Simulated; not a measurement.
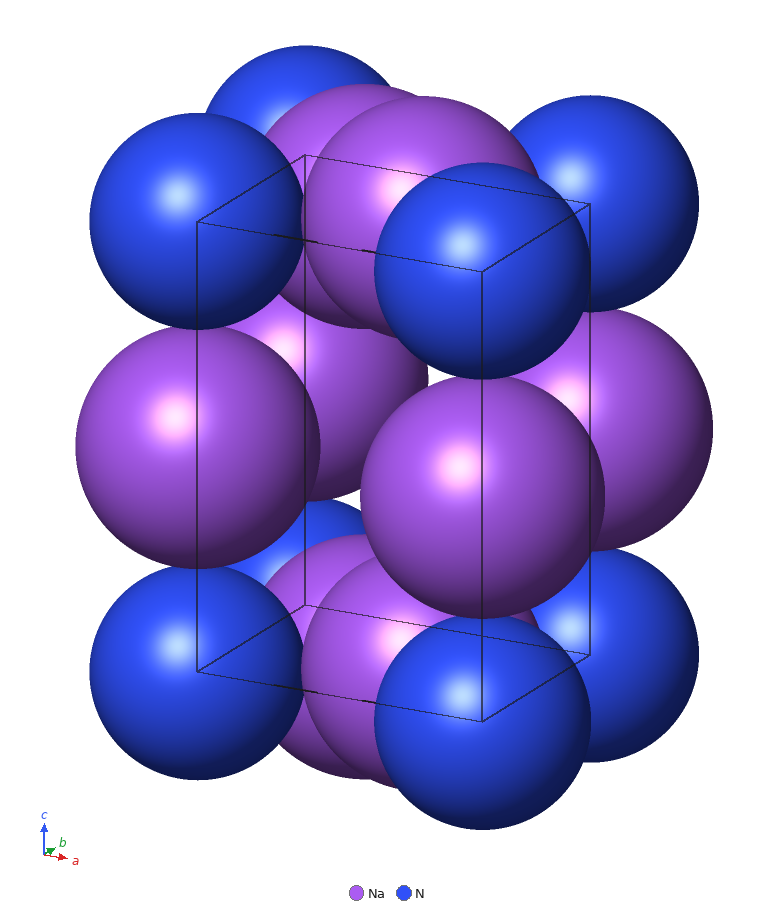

Crystal structure, space-filling style, seen slightly off an axis. One conventional unit cell is outlined, and atoms on its boundary appear in each equivalent place.

Na$_{3}$N, space group P-3m1 (No. 164), a = 4.34 Å, b = 4.34 Å, c = 4.89 Å, α = 90.00°, β = 90.00°, γ = 120.00°.

Calculation details: DFT PBE, scalar-relativistic, plane waves, PAW; a kinetic-energy cutoff of 420 eV, k-grid 12×12×10, Gaussian smearing of 0.1 eV, no spin polarisation.

**Is the electronic structure metallic or gapped?**

No gap: in this calculation bands cross the Fermi level.

**What is the pressure at this volume?**

The computed pressure is 1.1 GPa (compressed: it would expand). The stress isn't hydrostatic: its largest component is 2.3 GPa in size.

It goes back to a structure listed in the Materials Project. The cell was then strained or its atoms displaced on purpose. An electronic-structure calculation with the program was run on it.

The PBE single point behind this (4 atoms in its input) took 23 s (wall time) on one thread (processor not recorded). Command: `dft run input.yaml --threads 1 --pin off --max-ram 1331MiB --backend cpu --events-out ev --progress --plain --runs-dir out`. The program was a development build.
